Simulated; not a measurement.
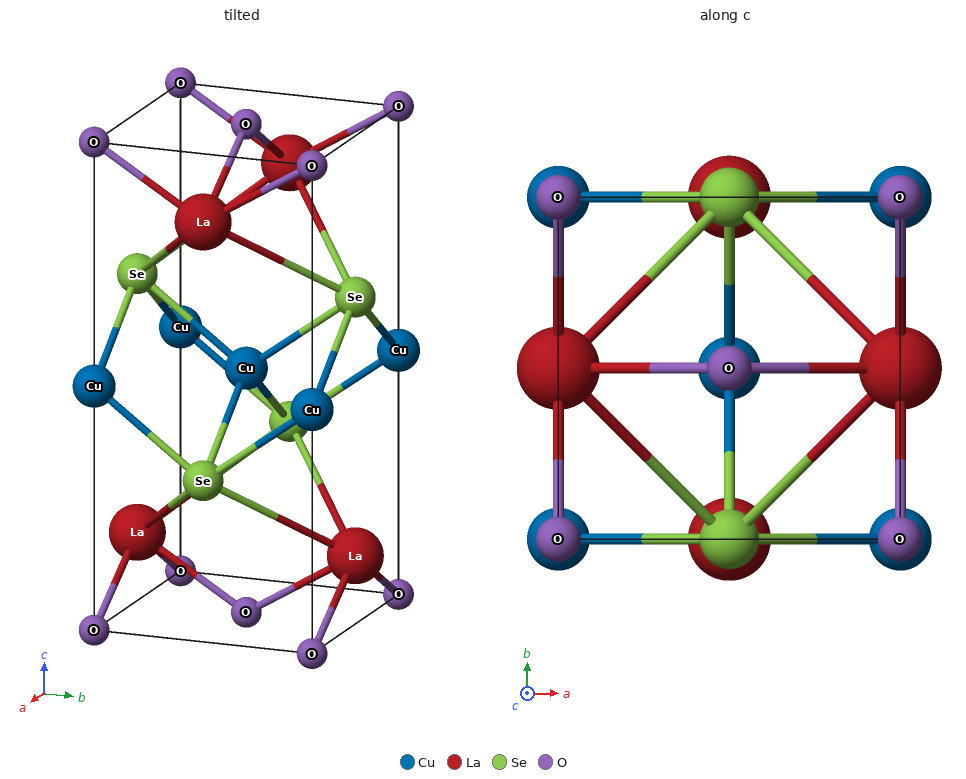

The structure above is drawn in ball-and-stick style and viewed slightly off an axis and along the c axis. The edges of the conventional unit cell are marked. Cell: a = 4.04 Å, b = 4.04 Å, c = 8.75 Å, α = 90.00°, β = 90.00°, γ = 90.00°.

Shown is a structure as deposited in the Crystallography Open Database, scaled to 98.4 % of the listed volume, as it stood before any relaxation. An electronic-structure calculation with the program was run on it.

> Describe the crystal.

The stoichiometry is LaCuSeO. Space group P4/nmm (No. 129), lattice primitive tetragonal. Cell content 2 La, 2 Cu, 2 Se, 2 O; Z = 2.

Theory: DFT, PAW plane waves, r2SCAN+U. Numerical settings: wavefunction cutoff 500 eV, Brillouin-zone sampling on a 6×6×3 mesh, Fermi-Dirac smearing of 0.012 eV, U_eff = 3.53 eV on Cu d, no spin polarisation.

> What is the electronic character?

A semiconductor at this level, with a gap of 2.24 eV on the k-mesh.

> State the Bader charges by element.

La +2.04 e; Cu +0.33 e; Se -1.02 e; O -1.34 e.

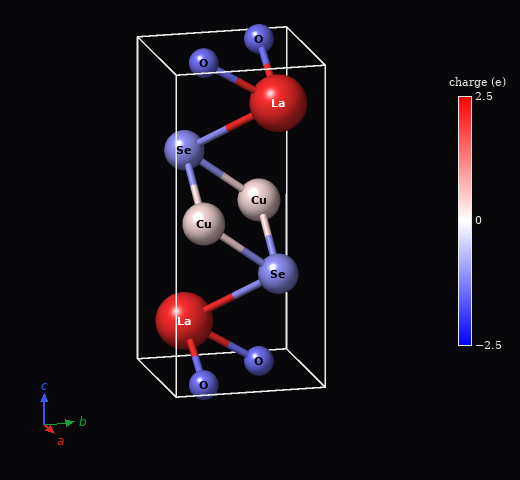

The atoms coloured by those charges. The run's cell of 8 atoms is drawn, so axes and origin can differ from the first picture.

> Does the calculation find this structure at rest?

No. The largest force is 0.17 eV/Å, on La. The pressure is 2.1 GPa, so the cell would expand.

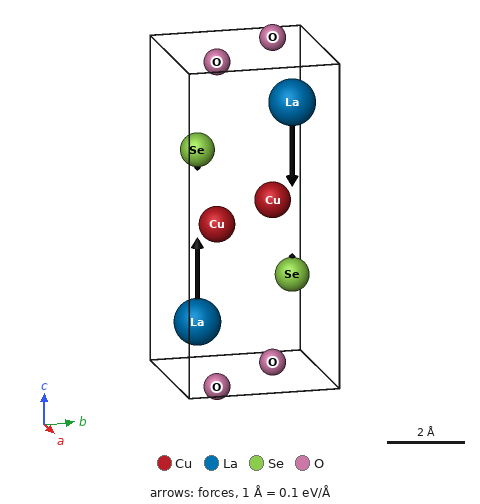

The forces as arrows. The run's cell of 8 atoms is drawn, so axes and origin can differ from the first picture.

The run behind this (8 atoms in its input) took 65 s on one thread (processor not recorded). The program was a development build.
